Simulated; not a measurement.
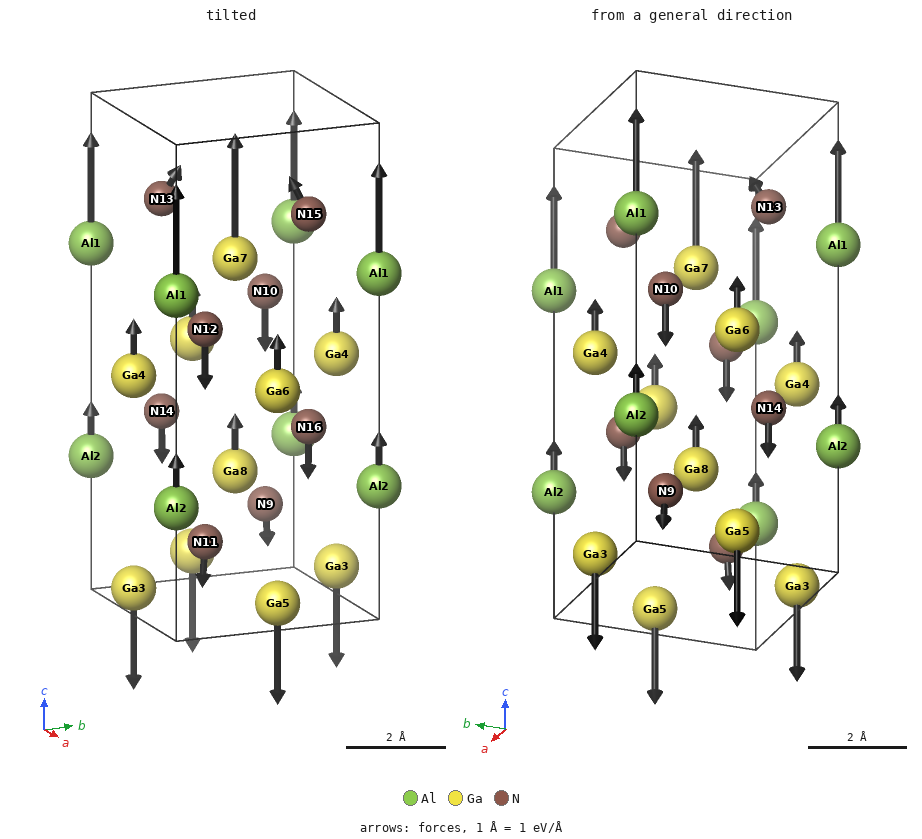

The crystal in a spheres-only representation, seen slightly off an axis and from a general direction. The frame is the simulation cell; atoms at its boundary are shown with their periodic copies. The arrows are the computed forces on the atoms.

System: AlGa3N4. The calculation used an electronic-structure code, DFT r2SCAN, scalar-relativistic, plane waves, PAW, with a cutoff energy of 500 eV, a 5×5×3 mesh of k-points, Gaussian smearing of 0.05 eV, no spin polarisation.

Are the atoms in equilibrium?

Answer. No. The atoms still feel forces of up to about 2.2 eV/Å, far above a usual threshold of 0.01 to 0.03 eV/Å.

The cell started as a structure listed in the Materials Project. The crystal was then opened or pressed together across a cut. The program was used for an electronic-structure calculation on it.

Cost: the r2SCAN single point behind this (16 atoms in its input) took 35 s on 2 threads of Intel Xeon Platinum 8259CL (Skylake/Cascade Lake), with a peak memory of 1 GiB. The host was shared with other jobs. The program was a development build.
